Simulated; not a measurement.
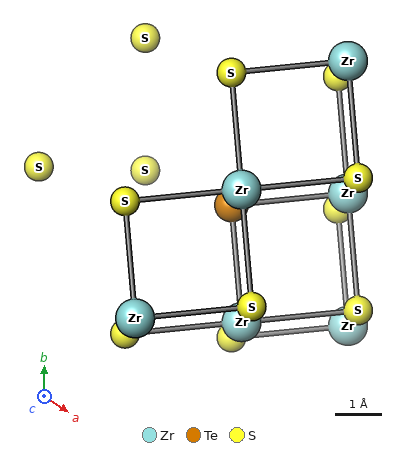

This is the input geometry for a relaxation of a defect cell of composition Zr$_{16}$TeS$_{31}$. Style: ball-and-stick. Shown: the atoms within 5.0 Å of the atom that moves most (axes of the cell of the calculation (origin shifted)), along the c axis.

Case: Te on a S site (d), charge +0, atoms relaxed at the host's cell.

These are results of an electronic-structure code, DFT PBE, scalar-relativistic, plane waves, PAW, not measurements.

Settings: plane-wave cutoff 420 eV; k-point mesh 2 × 2 × 2; occupations gaussian; smearing width 0.01 eV; mesh shifted by (0.5, 0.5, 0.5); no spin polarisation; atoms relaxed in a fixed cell; force threshold 0.025 eV/Å; at most 45 steps.

```
CELL_PARAMETERS angstrom
7.37042 6.38297 6.75791
-7.37042 6.38297 -6.75791
-7.37042 -6.38297 6.75791
ATOMIC_POSITIONS crystal
Zr 0.00000 0.75000 0.75000
Zr 0.25000 0.12500 0.87500
Zr 0.00000 0.50000 0.50000
Zr 0.25000 0.87500 0.62500
Zr 0.00000 0.25000 0.25000
Zr 0.50000 0.25000 0.75000
Zr 0.25000 0.62500 0.37500
Zr 0.75000 0.62500 0.87500
Zr 0.00000 0.00000 0.00000
Zr 0.50000 0.00000 0.50000
Zr 0.25000 0.37500 0.12500
Zr 0.75000 0.37500 0.62500
Zr 0.50000 0.75000 0.25000
Zr 0.75000 0.12500 0.37500
Zr 0.50000 0.50000 0.00000
Zr 0.75000 0.87500 0.12500
Te 0.47618 0.70833 0.01784
S 0.72618 0.08333 0.14284
S 0.47618 0.45833 0.76784
S 0.72618 0.83333 0.89284
S 0.47618 0.20833 0.51784
S 0.97618 0.20833 0.01784
S 0.72618 0.58333 0.64284
S 0.22618 0.58333 0.14284
S 0.47618 0.95833 0.26784
S 0.97618 0.95833 0.76784
S 0.72618 0.33333 0.39284
S 0.22618 0.33333 0.89284
S 0.97618 0.70833 0.51784
S 0.22618 0.08333 0.64284
S 0.97618 0.45833 0.26784
S 0.22618 0.83333 0.39284
S 0.27382 0.91667 0.85716
S 0.52382 0.29167 0.98216
S 0.27382 0.66667 0.60716
S 0.52382 0.04167 0.73216
S 0.27382 0.41667 0.35716
S 0.77382 0.41667 0.85716
S 0.52382 0.79167 0.48216
S 0.02382 0.79167 0.98216
S 0.27382 0.16667 0.10716
S 0.77382 0.16667 0.60716
S 0.52382 0.54167 0.23216
S 0.02382 0.54167 0.73216
S 0.77382 0.91667 0.35716
S 0.02382 0.29167 0.48216
S 0.77382 0.66667 0.10716
S 0.02382 0.04167 0.23216
```

**Predict the outcome.**

The largest move is that of Te17, 0.48 Å along [−1 0 −1]. Largest moves by element: Te 0.48 Å, Zr 0.06 Å, S 0.03 Å. The cell doesn't change. Some distances before and after: Zr13–Te17 2.574 → 2.927 Å, Zr13–S43 2.574 → 2.559 Å, Zr11–S43 2.574 → 2.588 Å, Zr13–S25 2.574 → 2.585 Å. Among the angles between lasting bonds that change: Zr13–Te17–Zr15 91.4° → 80.2°, Zr15–S47–Zr16 91.4° → 94.8°. Over 5 geometry steps the energy falls by 1.556 eV per cell of the calculation. The largest force component goes from 6.1 to 0.017 eV/Å.

After the run, drawn alike:

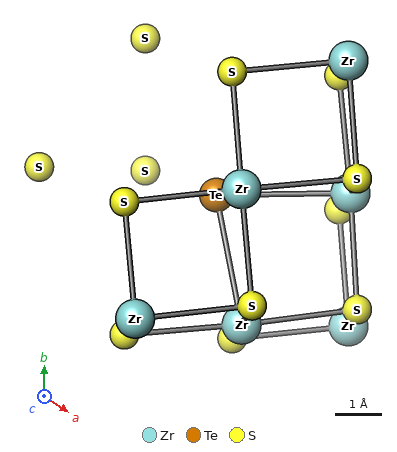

Timing: a run of the PBE relaxation behind this (48 atoms in its input) took 8.1 min of wall time on 4 threads of Arm Neoverse V1, with a peak memory of 4.3 GiB. The command was `dft run input.yaml --threads 4 --pin off --max-ram 6144MiB --backend cpu --events-out ev --progress --plain --runs-dir out`. The machine was shared with other jobs. The program was a development build.
